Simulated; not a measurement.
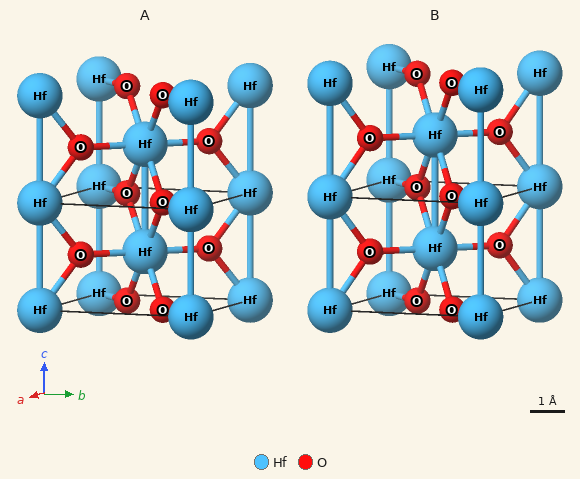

Two geometries of solid HfO$_{2}$ (a generated structure, set up in P4_2/mnm) (coarse preliminary run), drawn at one scale. One is the start of a relaxation, the other its converged end. Style: ball-and-stick. Shown: the cell of the calculation, repeated 1 × 1 × 2 with one cell outlined, slightly off an axis.

Level of theory: DFT PBEsol, scalar-relativistic, plane waves, PAW. Set-up: plane-wave cutoff 420 eV; k-point mesh 4 × 4 × 6; occupations gaussian; smearing width 0.1 eV; no spin polarisation; cell and atoms relaxed; force threshold 0.05 eV/Å; at most 60 steps.

Question: Which one is relaxed?

Answer: Structure A is the relaxed one. Case: Ir → Hf on all its sites, cell and atoms relaxed. The largest moves relative to the cell, 0.025 Å, are those of O atoms. Hf stays in place. The volume changes by −5.0 %, with a = b 4.818 → 4.829 Å (+0.2 %), c 3.398 → 3.213 Å (−5.4 %). Some distances before and after: Hf–Hf 3.398 → 3.213 Å, Hf–O 2.141 → 2.086 Å, Hf–O 2.104 → 2.084 Å. Among the angles between lasting bonds that change: Hf–O–Hf 105.0° → 100.7°, Hf–O–Hf 127.5° → 129.6°. The space group stays P4_2/mnm (No. 136). Over 3 accepted moves (4 points after the start) the energy falls by 54.3 meV per atom. The largest force component goes from 0.1 to 0.007 eV/Å. The pressure goes from −12.10 to −0.19 GPa. At 1 point the geometry stayed and the basis and grid were re-selected for the new cell (energy shift of 1.8 meV per atom at most each time).

Time and hardware: the PBEsol cell relaxation behind this (6 atoms in its input) took 30 s (wall time) on one thread (processor not recorded). The program was a development build.
